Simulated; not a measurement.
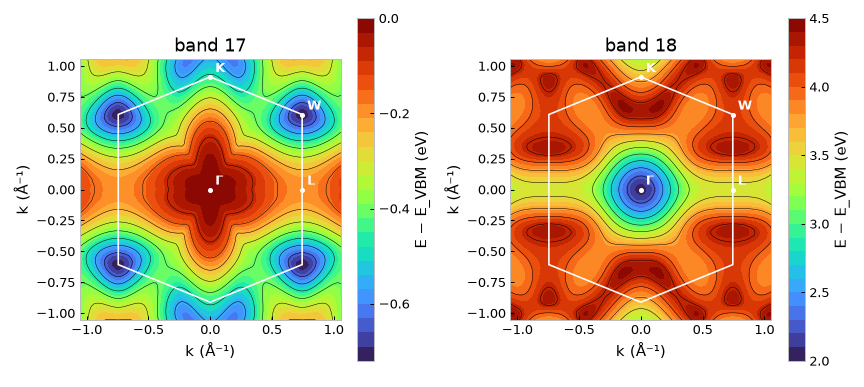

Two bands of Na₂Te in space group Fm-3m over the plane through Γ, L and W: the highest mostly filled and the lowest mostly empty one.

Computed with an electronic-structure code, DFT PBE, scalar-relativistic, plane waves, PAW; levels and slopes on a dense k mesh at the converged density. No spin polarisation. The levels come from a k mesh of 28×28×28 points. Cell and positions as given, without relaxation.

> Give both levels and their distance at the named points.

```tsv
point	lower band (eV)	upper band (eV)	distance (eV)
Γ	0.00	2.05	2.05
L	−0.19	3.45	3.65
W	−0.71	4.13	4.84
```

> Where are the band edges of the whole zone?

The valence band has one maximum at Γ, three bands meeting there, with masses of 0.29 and 1.61 mₑ among them, each the same along x, y and z; the conduction band has one minimum at Γ, mass 0.21 mₑ in all directions. The gap is direct, 2.05 eV at this level of theory, which underestimates gaps and can reorder valleys that lie close.

Spin-orbit coupling, left out here, can change the gap, its kind, the place of the band edges and the masses, since the compound holds Te.

Timing: the run behind this (3 atoms in its input) took 63 s (wall time) on one thread of Arm Neoverse V1, with a peak memory of 0.85 GiB. Launch command: `dft run input.yaml --threads 1 --pin off --max-ram 3072MiB --backend cpu --events-out ev --progress --plain --runs-dir out`. The host was shared, so the time is rough. The program was a development build.
